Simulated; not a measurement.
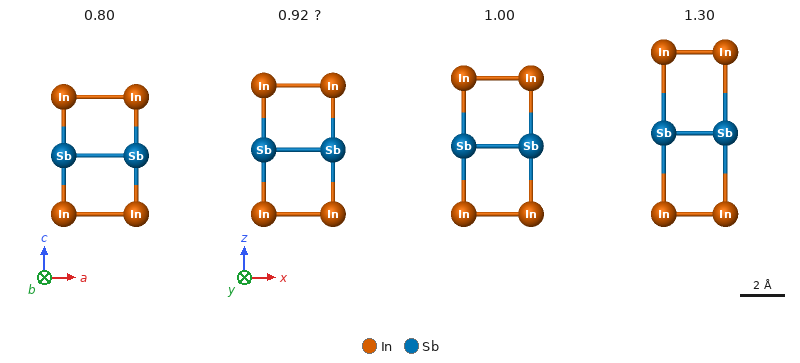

Crystalline InSb (P4/mmm): the ratio of the cell's length along z to its lengths across, counted as 1 for the reference, is changed at fixed volume (a c/a path), with the atoms kept at their fractional coordinates. x, y and z are the Cartesian axes of the input. The picture is a ball-and-stick view of the cell of the calculation, seen along the b axis.

These are results of DFT PBE, scalar-relativistic, plane waves, PAW, not measurements. Settings: plane-wave cutoff 420 eV; k-point mesh 18 × 18 × 10; occupations gaussian; smearing width 0.15 eV; no spin polarisation. Energies (free energies at the smearing named) are counted from the cell as listed in its source, which wasn't relaxed.

```
axial ratio over its reference value  energy change (meV/atom)
                                0.80                       323
                                0.85                       153
                                0.92                         ?
                                0.96                         7
                                1.00                         0
                                1.05                        15
                                1.10                        52
                                1.20                       173
                                1.30                       336
```

One row is withheld. What is its energy?

A straight line between the two neighbours gives 60 meV/atom. A cubic through the four nearest rows (0.80, 0.85, 0.96, 1.00) gives, with Lagrange weights, (−0.1400)(323) + (0.4655)(153) + (0.9545)(7) + (−0.2800)(0) = 33 meV/atom. The calculation gives 34 meV/atom, so the cubic is 1 meV/atom too low and the straight line 26 meV/atom too high, as the curve bends upwards here.

The whole profile:

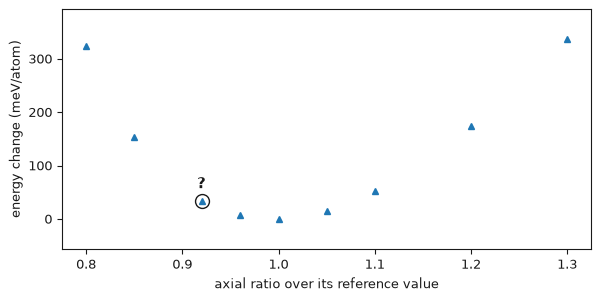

Timing: 9 of the runs behind this (PBE single point; inputs of 2 atoms) took 34 to 50 s of wall time each (median 38 s), on one thread of AMD EPYC (Zen 3). Launch command: `dft run input.yaml --threads 1 --pin off --max-ram 2560MiB --backend cpu --events-out ev --progress --plain --runs-dir out`. The hosts were shared with other jobs. The program was a development build.
